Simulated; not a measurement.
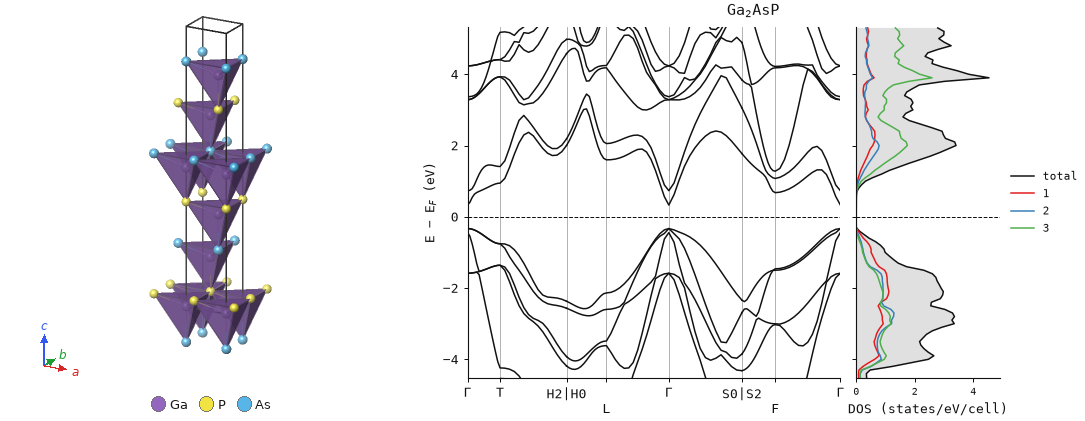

Band structure and density of states, beside the structure. Energies are counted from the Fermi level. The partial curves are projected on Löwdin-orthogonalised atomic shells.

Structure: Ga₂AsP, space group R3m, 4 atoms in the cell.

Level of theory: DFT PBEsol, scalar-relativistic, plane waves, PAW, no spin polarisation, 9×9×9 k mesh, Gaussian smearing of 0.02 eV.

The numbered curves are projections. Which is which? The candidates: As, Ga, P.

1 is As; 2 is P; 3 is Ga.

Is there a gap? Give its size, its kind and where the band edges lie.

A semiconductor. The gap along this path is 0.66 eV and direct: both edges lie at Γ.

The PBEsol single point behind this (4 atoms in its input) needed 2.7 min of wall time on one thread of Arm Neoverse V1. The host was shared, so the time is rough. The program was a development build.
